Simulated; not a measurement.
# Run report: ScAs, band-structure calculation (part 2 of 2)

ScAs (Fm-3m, 2 atoms in the cell); DFT, PBE, PAW with the program's default frozen-core files, scalar-relativistic, no spin polarisation; cutoff 420 eV, 10×10×10 k-mesh, Fermi–Dirac smearing of 0.03 eV. The structure derives from an entry of the Crystallography Open Database. It belongs to a series of runs on one base structure; here: PAW files in place of LAPW.

Geometry of the input (Å; fractional positions):
```
0.0000  2.7435  2.7435
2.7435  0.0000  2.7435
2.7435  2.7435  0.0000
Sc 0.0000  0.0000  0.0000
As 0.5000  0.5000  0.5000
```

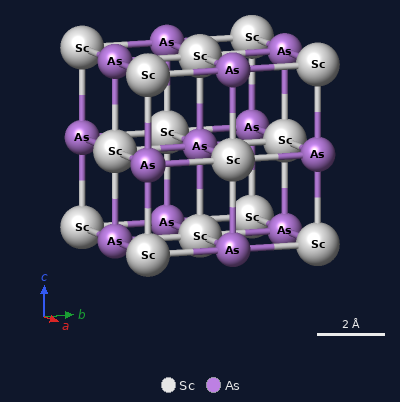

Figure 1. The structure (ball-and-stick view of the cell 4 times as large as that of the calculation, set on its symmetry axes, seen slightly off an axis).

The program's output, continued:
```
  k-point 0: bands = ["-38.7034", "-23.7147", "-23.7147", "-23.6988", "-23.6988", "-23.6988", "-17.2989", "-17.2989", "-17.2989", "-0.6795", "11.8086", "11.8086", "11.8086", "11.9092", "11.9092", "11.9092", "12.3178"]
  k-point 1: bands = ["-38.7027", "-23.7150", "-23.7150", "-23.6988", "-23.6987", "-23.6987", "-17.3075", "-17.2991", "-17.2991", "-0.5625", "10.5955", "10.9647", "10.9647", "12.0765", "12.0765", "12.4300", "13.2261"]
  k-point 2: bands = ["-38.7009", "-23.7156", "-23.7156", "-23.6987", "-23.6983", "-23.6983", "-17.3300", "-17.2998", "-17.2998", "-0.2309", "9.0429", "10.1289", "10.1289", "12.3708", "12.3708", "12.6688", "14.4162"]
  k-point 46: bands = ["-38.6944", "-23.7155", "-23.7137", "-23.6985", "-23.6974", "-23.6960", "-17.3579", "-17.3442", "-17.3275", "1.0080", "7.6684", "8.2395", "8.6001", "12.6386", "13.4281", "13.6269", "13.7910"]
--- Löwdin populations: 2 sites ---
  site symbol       q [e]
     0     Sc     10.2760
     1     As     15.6634
  spilling = 0.002334 (of n_electrons = 26.000000)
--- Bader charges: 2 sites ---
  site symbol  charge [e]  shift [e]
     0     Sc      1.5771     0.0001
     1     As     -1.5771     0.0001
  estimated error of the sums over rays = 4.0e-4 e
```

File bader_charges.tsv:
```
# site	symbol	x_ang	y_ang	z_ang	partial_charge_e	electrons	volume_ang3	relative_density_drop	shared_charge_e	partial_wave_shift_e
# quadrature_error_electrons = 4.0e-4
0	Sc	0.0000	0.0000	0.0000	1.57709	19.42291	11.50	-	1.57709	0.00007
1	As	2.7435	2.7435	2.7435	-1.57709	34.57709	29.80	-	-1.57709	0.00007
```

File dos.tsv:
```
# E-E_F[eV]	g_bin_mean(E)[states/eV]	N(E)
# format = dft-dos/2
# fermi_ev = 10.979800
# fermi_mp_grid = 10 10 10
# fermi_mp_shift = 0 0 0
# tetrahedron_fermi_ev = 10.931556
# g_bin_mean(E): the states in a bin one row spacing wide, centred on E, divided by that spacing. States that the method places at a single energy (under output.dos.method: tetrahedron, those of a tetrahedron whose four corners have one energy) are counted whole in the row whose bin holds that energy (on the edge of two bins, in the lower row). The sum of g_bin_mean over a run of rows, times the row spacing, is the number of states from half a spacing under the first of them to half a spacing over the last (a plain sum, not the trapezoid rule).
-14.000000	0.000000e0	1.800000e1
-13.800000	0.000000e0	1.800000e1
-13.600000	0.000000e0	1.800000e1
-13.400000	0.000000e0	1.800000e1
-13.200000	0.000000e0	1.800000e1
-13.000000	0.000000e0	1.800000e1
-12.800000	0.000000e0	1.800000e1
-12.600000	0.000000e0	1.800000e1
-12.400000	0.000000e0	1.800000e1
-12.200000	0.000000e0	1.800000e1
-12.000000	0.000000e0	1.800000e1
-11.800000	0.000000e0	1.800000e1
-11.600000	6.055127e-2	1.800079e1
-11.400000	2.084978e-1	1.802961e1
-11.200000	3.211734e-1	1.808332e1
-11.000000	4.395581e-1	1.815867e1
-10.800000	5.939259e-1	1.826108e1
-10.600000	8.010026e-1	1.839759e1
-10.400000	1.222166e0	1.859389e1
-10.200000	2.482978e0	1.890591e1
-10.000000	3.870146e0	1.980871e1
-9.800000	0.000000e0	2.000000e1
-9.600000	0.000000e0	2.000000e1
-9.400000	0.000000e0	2.000000e1
-9.200000	0.000000e0	2.000000e1
-9.000000	0.000000e0	2.000000e1
-8.800000	0.000000e0	2.000000e1
-8.600000	0.000000e0	2.000000e1
-8.400000	0.000000e0	2.000000e1
-8.200000	0.000000e0	2.000000e1
-8.000000	0.000000e0	2.000000e1
-7.800000	0.000000e0	2.000000e1
-7.600000	0.000000e0	2.000000e1
-7.400000	0.000000e0	2.000000e1
-7.200000	0.000000e0	2.000000e1
-7.000000	0.000000e0	2.000000e1
-6.800000	0.000000e0	2.000000e1
-6.600000	0.000000e0	2.000000e1
-6.400000	0.000000e0	2.000000e1
-6.200000	0.000000e0	2.000000e1
-6.000000	0.000000e0	2.000000e1
-5.800000	0.000000e0	2.000000e1
-5.600000	0.000000e0	2.000000e1
-5.400000	0.000000e0	2.000000e1
-5.200000	0.000000e0	2.000000e1
-5.000000	0.000000e0	2.000000e1
-4.800000	5.513267e-2	2.000079e1
-4.600000	3.296637e-1	2.003883e1
-4.400000	5.085325e-1	2.012300e1
-4.200000	7.408711e-1	2.024535e1
-4.000000	1.222361e0	2.042973e1
-3.800000	2.024187e0	2.073481e1
-3.600000	2.483210e0	2.129194e1
-3.400000	8.376685e-1	2.158425e1
-3.200000	3.771064e-1	2.167669e1
-3.000000	8.013608e-1	2.178103e1
-2.800000	1.321523e0	2.199797e1
-2.600000	1.432615e0	2.228690e1
-2.400000	1.473329e0	2.257079e1
-2.200000	1.671464e0	2.288183e1
-2.000000	2.873772e0	2.325668e1
-1.800000	4.183305e0	2.414275e1
-1.600000	2.398827e0	2.472996e1
-1.400000	1.728111e0	2.513147e1
-1.200000	1.322181e0	2.543570e1
-1.000000	8.375119e-1	2.565372e1
-0.800000	5.343455e-1	2.578266e1
-0.600000	3.231327e-1	2.586774e1
-0.400000	2.369015e-1	2.592054e1
-0.200000	2.232374e-1	2.596567e1
0.000000	2.312487e-1	2.601138e1
0.200000	2.804551e-1	2.606035e1
0.400000	3.731309e-1	2.612498e1
0.600000	5.038710e-1	2.621179e1
0.800000	6.872200e-1	2.632772e1
1.000000	1.031799e0	2.649910e1
1.200000	1.197455e0	2.672438e1
1.400000	1.443359e0	2.698371e1
1.600000	1.803025e0	2.730670e1
1.800000	2.465961e0	2.772791e1
2.000000	2.727333e0	2.826657e1
2.200000	3.702043e0	2.882286e1
2.400000	4.937754e0	2.987923e1
2.600000	3.506499e0	3.050911e1
2.800000	6.872342e0	3.189309e1
3.000000	2.728514e0	3.263782e1
3.200000	1.669987e0	3.307706e1
3.400000	1.013023e0	3.333065e1
3.600000	7.697510e-1	3.350386e1
3.800000	6.387212e-1	3.364358e1
4.000000	5.983677e-1	3.376389e1
4.200000	6.126738e-1	3.388366e1
4.400000	2.327015e-1	3.397623e1
4.600000	3.241722e-2	3.399964e1
4.800000	0.000000e0	3.400000e1
5.000000	0.000000e0	3.400000e1
5.200000	0.000000e0	3.400000e1
5.400000	0.000000e0	3.400000e1
5.600000	0.000000e0	3.400000e1
5.800000	0.000000e0	3.400000e1
6.000000	0.000000e0	3.400000e1
6.200000	0.000000e0	3.400000e1
6.400000	0.000000e0	3.400000e1
6.600000	0.000000e0	3.400000e1
6.800000	0.000000e0	3.400000e1
7.000000	0.000000e0	3.400000e1
7.200000	0.000000e0	3.400000e1
7.400000	0.000000e0	3.400000e1
7.600000	0.000000e0	3.400000e1
7.800000	0.000000e0	3.400000e1
8.000000	0.000000e0	3.400000e1
```

File populations.tsv:
```
# site	symbol	l	j	q
# orbitals = lowdin
# n_electrons = 26.000000
# spilling = 0.002334
0	Sc	0_3S	-	1.969506
0	Sc	0_4S	-	0.452354
0	Sc	1_3P	-	5.991644
0	Sc	2_3D	-	1.862448
1	As	0_4S	-	1.626485
1	As	1_4P	-	4.039306
1	As	2_3D	-	9.997562
```

File rho_z.tsv:
```
# z_ang	rho[e/angstrom^3]
# format = dft-planar-average/11
# lattice	0.000000000	2.743500000	2.743500000
# lattice	2.743500000	0.000000000	2.743500000
# lattice	2.743500000	2.743500000	0.000000000
# sites	2
# site	21	0.000000000	0.000000000	0.000000000
# site	33	2.743500000	2.743500000	2.743500000
0.000000	7.568933e-1
0.143700	7.364104e-1
0.287400	6.748821e-1
0.431099	5.780102e-1
0.574799	4.653594e-1
0.718499	3.654564e-1
0.862199	3.010425e-1
1.005899	2.821239e-1
1.149598	3.143664e-1
1.293298	4.124550e-1
1.436998	5.980529e-1
1.580698	8.693601e-1
1.724398	1.162967e0
1.868098	1.359957e0
2.011797	1.359957e0
2.155497	1.162967e0
2.299197	8.693601e-1
2.442897	5.980529e-1
2.586597	4.124550e-1
2.730296	3.143664e-1
2.873996	2.821239e-1
3.017696	3.010425e-1
3.161396	3.654564e-1
3.305096	4.653594e-1
3.448795	5.780102e-1
3.592495	6.748821e-1
3.736195	7.364104e-1
```

File v_z.tsv:
```
# z_ang	v_es[eV]	v_tot[eV]
# format = dft-planar-average/11
# xc	pbe
# density_cutoff_ev	1680
# datasets	Sc=:simpson_from_first_knot:soft	As=:simpson_from_first_knot:soft
# lattice	0.000000000	2.743500000	2.743500000
# lattice	2.743500000	0.000000000	2.743500000
# lattice	2.743500000	2.743500000	0.000000000
# sites	2
# site	21	0.000000000	0.000000000	0.000000000
# site	33	2.743500000	2.743500000	2.743500000
0.000000	2.135955e0	-8.246455e0
0.143700	2.413567e0	-7.957127e0
0.287400	3.188301e0	-7.145204e0
0.431099	4.296622e0	-5.966273e0
0.574799	5.507367e0	-4.647900e0
0.718499	6.511034e0	-3.512743e0
0.862199	7.077327e0	-2.822091e0
1.005899	7.304109e0	-2.530940e0
1.149598	7.499110e0	-2.382934e0
1.293298	7.868523e0	-2.179215e0
1.436998	8.397919e0	-1.894052e0
1.580698	8.995387e0	-1.547606e0
1.724398	9.522758e0	-1.200672e0
1.868098	9.830012e0	-9.740294e-1
2.011797	9.830012e0	-9.740294e-1
2.155497	9.522758e0	-1.200672e0
2.299197	8.995387e0	-1.547606e0
2.442897	8.397919e0	-1.894052e0
2.586597	7.868523e0	-2.179215e0
2.730296	7.499110e0	-2.382934e0
2.873996	7.304109e0	-2.530940e0
3.017696	7.077327e0	-2.822091e0
3.161396	6.511034e0	-3.512743e0
3.305096	5.507367e0	-4.647900e0
3.448795	4.296622e0	-5.966273e0
3.592495	3.188301e0	-7.145204e0
3.736195	2.413567e0	-7.957127e0
```

Results in brief:

| quantity | value |
| --- | --- |
| outcome | converged |
| space group (tolerance 0.01 Å) | Fm-3m (225) |
| electrons treated | 26 |
| free energy | −6994.7073 eV |
| Fermi energy | 10.980 eV |
| pressure | −0.16 GPa |
| field gradient V_zz (10²¹ V/m²) | zero at all sites |
| electronic character | metal |
| largest force (length of the vector) | under 0.001 eV/Å |
| hardware | 1 thread of an Arm (aarch64) CPU, shared host |
| wall time | 15 s |
| peak memory | 0.38 GiB |
